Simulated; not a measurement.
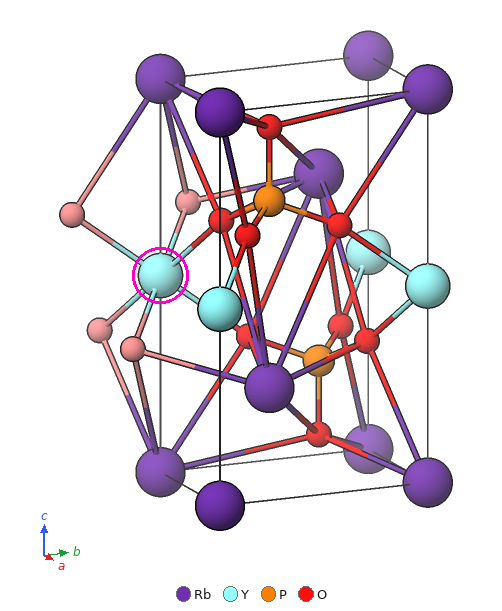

Drawn in the ball-and-stick manner and seen slightly off an axis. Lines trace the edges of the conventional unit cell. The neighbours of the ringed atom that lie outside the box are added in fainter colours.

Bond cut-offs: O–P up to 2.01 Å, O–Rb up to 3.71 Å, O–Y up to 2.83 Å (cut-off distances).

Question: Which compound is drawn?

Answer: Rb$_{3}$YP$_{2}$O$_{8}$. The cell holds 3 Rb, 1 Y, 2 P, 8 O, counting shared atoms by their share.

Question: Look at the ringed atom: what is it and what does it bond to?

Answer: It is the only yttrium atom in the cell, bonded to six O in an octahedral arrangement.

Question: Lattice type?

Answer: Primitive hexagonal lattice; the crystal system is trigonal.

Question: Identify the space group.

Answer: P-3m1 (No. 164).

Question: Describe the connectivity.

Answer: With all bonds counted the structure is a three-dimensional framework. Leaving out the bonds to Rb, what remains is YP2O8 layers parallel to (001).

Origin of the cell: a structure listed in the Materials Project. Earlier steps of the study may have refined or changed the cell and positions. It went into a calculation with the program.

At this level of theory the cell isn't at rest (compressed, at 4 GPa and force components up to 0.8 eV/Å), so its distances can differ from those at equilibrium, the more so the softer the solid.

The run behind this (14 atoms in its input) took 24 s (wall time) on one thread of Arm Neoverse N1. The command was `dft run input.yaml --threads 1 --pin off --max-ram 2560MiB --backend cpu --events-out ev --progress --plain --runs-dir out`. The host was shared, so the time is rough. The program was a development build.
